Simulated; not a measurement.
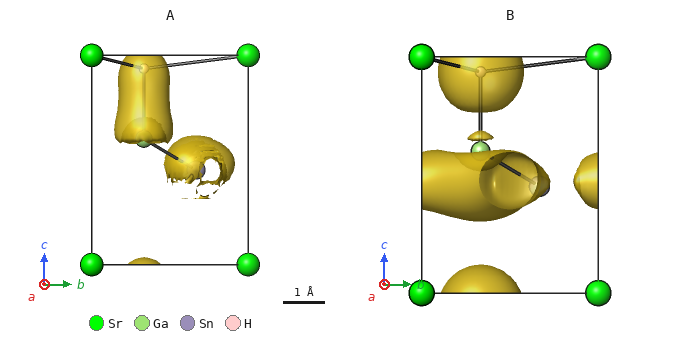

SrGaSnH: densities of the states in two energy windows, as isosurfaces (each at a level of its own) in the conventional cell.

Space group P3m1.

Level of theory: DFT PBE, scalar-relativistic, plane waves, PAW.

Core electrons are frozen (PAW), so the fields are smoothed inside the atomic spheres.

Match the panels to the energy ranges (zero at the valence-band maximum): −9.8 to −4.9 eV and −4.3 to −2.9 eV.

Answer. Panel A: −9.8 to −4.9 eV, a separate group of bands, mainly Sn 5s (30 %), Ga 4s (25 %) and Ga 4p (15 %).
Panel B: −4.3 to −2.9 eV, the lower third of the upper valence band, mainly Ga 4p (35 %), Sn 5p (30 %) and H 1s (20 %).
The characters are Löwdin shares on a minimal set of atomic orbitals.

Run time: 38 s on 1 thread of Arm Neoverse N1, on a shared host, peak memory 0.42 GiB.
